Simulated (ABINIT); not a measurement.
Geometry relaxation of Zr2CN (part 4 of 4)

Continued. System: Zr2CN (R-3m, 4 atoms in the cell). Method: Kohn-Sham DFT of a periodic cell, PBEsol, JTH PAW PBE v2.0, no spin polarisation (ABINIT 10.8.3); cutoff 707.5 eV, 7×7×7 k-mesh, fermi-dirac of 0.05 eV. The structure derives from a Materials Project entry.

Geometry of the input (Å; fractional positions):
```
1.6450  0.9497  5.3726
-1.6450  0.9497  5.3726
0.0000  -1.8995  5.3726
Zr 0.2509  0.2509  0.2509
Zr 0.7491  0.7491  0.7491
N  0.5000  0.5000  0.5000
C  0.0000  0.0000  0.0000
```

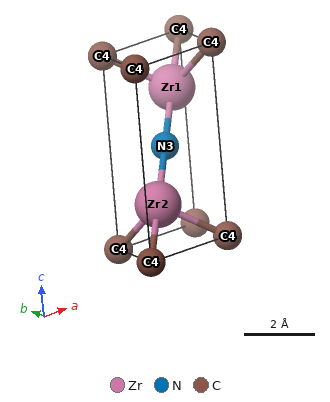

Figure 1. The geometry at step 3 of the log (ball-and-stick view of the reduced cell, seen slightly off an axis; atoms are numbered from 1 in the order of the input).

### What the program printed, continued
```
--- !EnergyTerms
iteration_state     : {dtset: 1, itime: 7, icycle: 1, }
comment             : Components of total free energy in Hartree
kinetic             :  3.35766312806565E+01
hartree             :  1.40331874693753E+01
xc                  : -1.83616191609352E+01
Ewald energy        : -9.99517887463541E+01
psp_core            :  3.85065692712891E+00
local_psp           : -6.79382863989728E+01
PAW spherical_terms :  2.38486146825237E+01
internal            : -1.10942603946578E+02
'-kT*entropy'       : -3.52817215229528E-04
total_energy        : -1.10942956763793E+02
total_energy_eV     : -3.01891164777074E+03
...

--- !EnergyTermsDC
iteration_state     : {dtset: 1, itime: 7, icycle: 1, }
comment             : '"Double-counting" decomposition of free energy'
band_energy         : -6.51162574001408E+00
Ewald energy        : -9.99517887463541E+01
psp_core            :  3.85065692712891E+00
xc_dc               : -1.15227777636346E+01
PAW spherical_terms :  3.19293148668856E+00
internal            : -1.10942603836185E+02
'-kT*entropy'       : -3.52817215229528E-04
total_energy_dc     : -1.10942956653401E+02
total_energy_dc_eV  : -3.01891164476681E+03
...

--- !EnergyTermsWithPAWCore
iteration_state     : {dtset: 1, itime: 7, icycle: 1, }
comment             : 'Components of total free energy, including PAW core contributions'
Total energy        : -7.28627285645953E+03
Total energy DC     : -7.28627285634914E+03
Total energy (eV)   : -1.98269584990728E+05
Total energy DC (eV): -1.98269584987724E+05
...

 rms coord change=  2.0513E-04   atom, delta coord (reduced):
     1       -0.000290095367     -0.000290095367     -0.000290095367
     2        0.000290095367      0.000290095367      0.000290095367
     3        0.000000000000      0.000000000000      0.000000000000
     4        0.000000000000      0.000000000000      0.000000000000

 Cartesian components of stress tensor (hartree/bohr^3)
  sigma(1 1)=  8.08393080E-10  sigma(3 2)= -4.08558620E-13
  sigma(2 2)=  8.08966050E-10  sigma(3 1)=  0.00000000E+00
  sigma(3 3)=  1.61297866E-08  sigma(2 1)=  0.00000000E+00

-Cartesian components of stress tensor (GPa)         [Pressure= -1.7405E-04 GPa]
- sigma(1 1)=  2.37837455E-05  sigma(3 2)= -1.20202096E-08
- sigma(2 2)=  2.38006029E-05  sigma(3 1)=  0.00000000E+00
- sigma(3 3)=  4.74554707E-04  sigma(2 1)=  0.00000000E+00

== END DATASET(S) ==============================================================
================================================================================

 -outvars: echo values of variables after computation  --------
            acell      1.0679622099E+01  1.0679622099E+01  1.0679622099E+01 Bohr
           etotal     -1.1094295665E+02
            fcart     -1.1338220149E-22 -5.3232753816E-17  1.6086978271E-06
                       3.2514043830E-22  5.3232224733E-17 -1.6086978271E-06
                      -1.0587911841E-22  2.6454176763E-22 -0.0000000000E+00
                      -1.0587911841E-22  2.6454176763E-22 -0.0000000000E+00
            rprim      2.8860848116E-01  1.6662818429E-01  9.4283624920E-01
                      -2.8860848116E-01  1.6662818429E-01  9.4283624920E-01
                       0.0000000000E+00 -3.3325636858E-01  9.4283624920E-01
           strten      8.0839307991E-10  8.0896605040E-10  1.6129786640E-08
                      -4.0855862019E-13  0.0000000000E+00  0.0000000000E+00
           xangst     -4.0608811397E-16  8.2866593658E-12  4.0065402361E+00
                       1.6828161368E-16  2.4771342291E-11  1.1978529830E+01
                       6.3581495084E-17  1.6529001291E-11  7.9925350333E+00
                      -5.0714929156E-20  1.2901880660E-21  1.7753551538E-15
             xred      2.5064264463E-01  2.5064264463E-01  2.5064264463E-01
                       7.4935735537E-01  7.4935735537E-01  7.4935735537E-01
                       5.0000000000E-01  5.0000000000E-01  5.0000000000E-01
                       1.1104801421E-16  1.1107910772E-16  1.1106287593E-16
 Calculation completed.
```

### Trajectory as extended XYZ (Å, eV, eV/Å), 7 frames, from step=0 to step=6
```
4
Lattice="1.6450 0.9497 5.3726 -1.6450 0.9497 5.3726 0.0000 -1.8995 5.3726" Properties=species:S:1:pos:R:3:forces:R:3 step=0 energy=-3018.88708
Zr    0.0000    0.0000    4.0445    0.0000   0.0000  -0.0753
Zr    0.0000    0.0000   12.0734    0.0000   0.0000   0.0753
N     0.0000    0.0000    8.0589    0.0000   0.0000   0.0000
C     0.0000    0.0000    0.0000    0.0000   0.0000   0.0000
4
Lattice="1.6348 0.9438 5.3408 -1.6348 0.9438 5.3408 0.0000 -1.8877 5.3408" Properties=species:S:1:pos:R:3:forces:R:3 step=1 energy=-3018.90943
Zr    0.0000    0.0000    4.0198    0.0000   0.0000  -0.1021
Zr    0.0000    0.0000   12.0026    0.0000   0.0000   0.1021
N     0.0000    0.0000    8.0112    0.0000   0.0000   0.0000
C     0.0000    0.0000    0.0000    0.0000   0.0000   0.0000
4
Lattice="1.6308 0.9415 5.3290 -1.6308 0.9415 5.3290 0.0000 -1.8831 5.3290" Properties=species:S:1:pos:R:3:forces:R:3 step=2 energy=-3018.91146
Zr    0.0000    0.0000    4.0095    0.0000   0.0000  -0.0756
Zr    0.0000    0.0000   11.9777    0.0000   0.0000   0.0756
N     0.0000    0.0000    7.9936    0.0000   0.0000   0.0000
C     0.0000    0.0000    0.0000    0.0000   0.0000   0.0000
4
Lattice="1.6308 0.9415 5.3292 -1.6308 0.9415 5.3292 0.0000 -1.8831 5.3292" Properties=species:S:1:pos:R:3:forces:R:3 step=3 energy=-3018.91156
Zr    0.0000    0.0000    4.0088    0.0000   0.0000  -0.0499
Zr    0.0000    0.0000   11.9788    0.0000   0.0000   0.0499
N     0.0000    0.0000    7.9938    0.0000   0.0000   0.0000
C     0.0000    0.0000    0.0000    0.0000   0.0000   0.0000
4
Lattice="1.6309 0.9416 5.3293 -1.6309 0.9416 5.3293 0.0000 -1.8832 5.3293" Properties=species:S:1:pos:R:3:forces:R:3 step=4 energy=-3018.91164
Zr    0.0000    0.0000    4.0073    0.0000   0.0000  -0.0005
Zr    0.0000    0.0000   11.9806    0.0000   0.0000   0.0005
N     0.0000    0.0000    7.9940    0.0000   0.0000   0.0000
C     0.0000    0.0000    0.0000    0.0000   0.0000   0.0000
4
Lattice="1.6309 0.9416 5.3290 -1.6309 0.9416 5.3290 0.0000 -1.8833 5.3290" Properties=species:S:1:pos:R:3:forces:R:3 step=5 energy=-3018.91164
Zr    0.0000    0.0000    4.0071    0.0000   0.0000   0.0002
Zr    0.0000    0.0000   11.9800    0.0000   0.0000  -0.0002
N     0.0000    0.0000    7.9935    0.0000   0.0000   0.0000
C     0.0000    0.0000    0.0000    0.0000   0.0000   0.0000
4
Lattice="1.6310 0.9417 5.3284 -1.6310 0.9417 5.3284 0.0000 -1.8834 5.3284" Properties=species:S:1:pos:R:3:forces:R:3 step=6 energy=-3018.91165
Zr    0.0000    0.0000    4.0065    0.0000   0.0000   0.0001
Zr    0.0000    0.0000   11.9785    0.0000   0.0000  -0.0001
N     0.0000    0.0000    7.9925    0.0000   0.0000   0.0000
C     0.0000    0.0000    0.0000    0.0000   0.0000   0.0000
```

### Key numbers

- outcome: converged
- space group (tolerance 0.01 Å): R-3m (166)
- electrons treated: 33
- free energy: −3018.9116 eV
- Fermi energy: 13.223 eV
- gap on the k-point mesh: none (metallic)
- pressure: 0.00 GPa
- final volume: 49.10 Å³
- largest force (length of the vector) at the end: under 0.001 eV/Å
- final cell: a = 5.651 Å, b = 5.651 Å, c = 5.651 Å, α = 33.55°, β = 33.55°, γ = 33.55°
- hardware: 1 thread of Arm Neoverse V2, 24 GiB of memory available, shared host
- wall time: 18 min
- peak memory: 0.37 GiB

### Remarks

The cell holds an odd number of electrons but the run has no spin polarisation.
